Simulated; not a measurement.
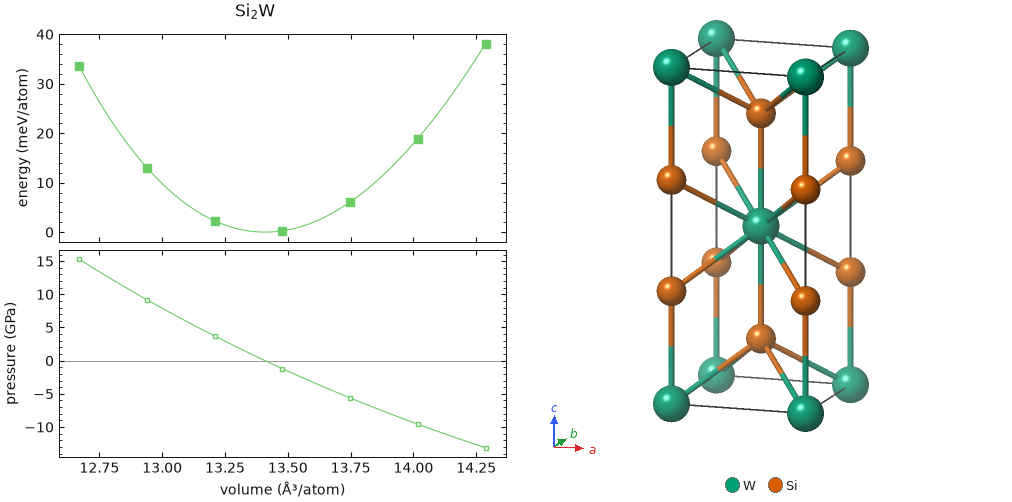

Method: plane-wave DFT, no spin polarisation; energies at scaled volumes of the given cell, shape and fractions fixed, counted from the fit's minimum, third-order Birch-Murnaghan fit. Level: r2SCAN.

- k mesh: 12×12×12
- occupations: Fermi–Dirac
- smearing width: 0.05 eV
- potentials: built-in PAW
- wave cutoff: 500 eV
- density cutoff: 2000 eV

Cell as given: a = 4.527 Å, b = 4.527 Å, c = 4.527 Å, α = 138.42°, β = 138.42°, γ = 60.27°; 3 atoms.

Energy and pressure against volume for Si₂W, space group I4/mmm (No. 139). The conventional cell is drawn beside the plot.

A third-order Birch–Murnaghan fit gives V0 = 13.41 Å³/atom, B0 = 238 GPa and B′ = 4.4. The energy is 33.54 meV/atom at volume 12.67 Å³/atom and 38.08 meV/atom at 14.29 Å³/atom; the lowest computed point is at volume 13.48 Å³/atom (0.26 meV/atom), and no other minimum shows. The pressure falls from 15.28 GPa at volume 12.67 Å³/atom to −13.13 GPa at 14.29 Å³/atom, and changes sign near 13.41 Å³/atom.

Keep in mind: the atomic fractions, and in a volume scan the shape, are frozen while scaling, which makes layered, chain and framework solids too stiff.

Time and hardware: a run of the r2SCAN equation of state behind this (3 atoms in its input) took 74 s of wall time on 2 threads of Intel Xeon at 2.7 GHz. The host was shared with other jobs. The program was a development build.
